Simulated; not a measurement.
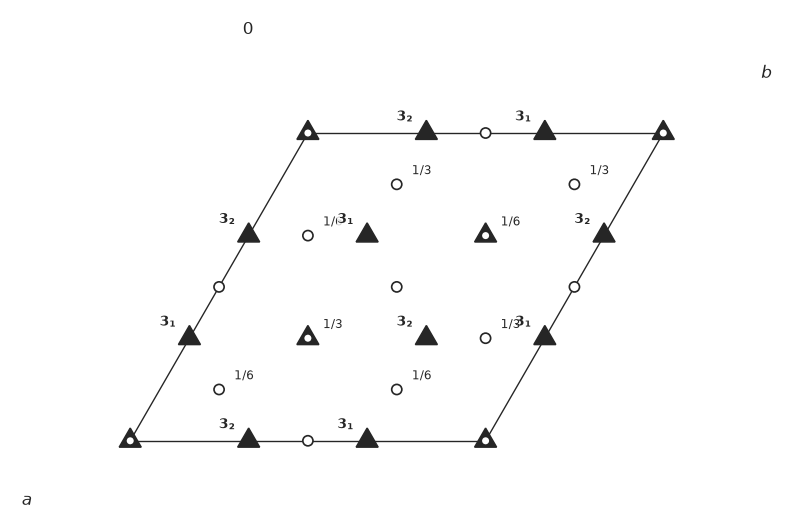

Symmetry elements of a space group, projected down c, computed from the operations of a computed or model structure of composition SbI3.

Graphical symbols as in the International Tables (origin upper left, heights as fractions; handed screw axes are marked by their printed symbols).

Question: Which space group is it?

Answer: R-3 (No. 148, hexagonal axes); rhombohedral (trigonal, hexagonal axes), point group -3, 18 general positions a cell.

Question: List the elements shown.

Answer: −3 axes along c at (0, 0), (1/3, 2/3), (2/3, 1/3); 3₂ axes along c at (0, 1/3), (1/3, 0), (2/3, 2/3); 3₁ axes along c at (0, 2/3), (1/3, 1/3), (2/3, 0); inversion centres at (0, 0), (0, 1/2), (1/6, 1/3; c height 1/3), (1/6, 5/6; c height 1/3), (1/3, 1/6; c height 1/6), (1/3, 2/3; c height 1/6), (1/2, 0), (1/2, 1/2), (2/3, 1/3; c height 1/3), (2/3, 5/6; c height 1/3), (5/6, 1/6; c height 1/6), (5/6, 2/3; c height 1/6). Heights repeat every half period; positions are (a, b) fractions, modulo 1.

Cost: the PBE+D3(BJ) single point behind this (16 atoms in its input) was stopped at its time limit after 57 s of wall time on 4 threads (processor not recorded). Launch command: `dft run input.yaml --threads 4 --pin off --max-ram 5120MiB --backend cpu --events-out ev --progress --plain --runs-dir out`. The program was a development build.
